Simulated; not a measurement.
LiF (2 atoms in the cell, total charge −4), run with an electronic-structure code.

```
crystal:
  lattice:
    - [0.0, 2.014, 2.014]
    - [2.014, 0.0, 2.014]
    - [2.014, 2.014, 0.0]
  atoms:
    - { symbol: Li, position: [0.0172000993, 0.0172000993, 0.0172000993] }
    - { symbol: F, position: [0.5, 0.5, 0.5] }
kpoints:
  mp_grid: { grid: [10, 10, 10] }
scf:
  occupations: { method: fermi_dirac, width: 0.03 }
  max_iter: 75
hamiltonian:
  xc: pbe
  pseudopotentials: { kind: all_electron, datasets: crystal }
output:
  forces: true
  stress: true
  eigenvalues: true
  efg: { contact_densities: true }
total_charge: -4
```

Launched with:
```bash
dft run input.yaml --threads 1 --pin off --max-ram 2048MiB --backend cpu --events-out ev --progress --plain --runs-dir out
```

Will this run converge, and how?

It converged, after 10 iterations. The residual falls at every step. The input holds a fault (a charge that the system can't hold). The SCF closed all the same, which doesn't make the results meaningful for the real system.

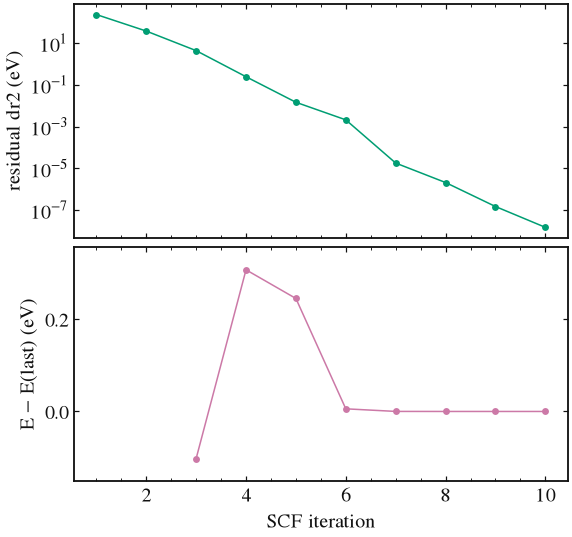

SCF iterations of a calculation: density residual dr2, Harris–Foulkes energy less its last value. The first two energies lie far off the scale and aren't drawn.

Time and hardware: the run behind this (2 atoms in its input) took 14 s of wall time on one thread of Arm Neoverse V2, with a peak memory of 0.48 GiB. The host was shared, so the time is rough. The program was a development build.
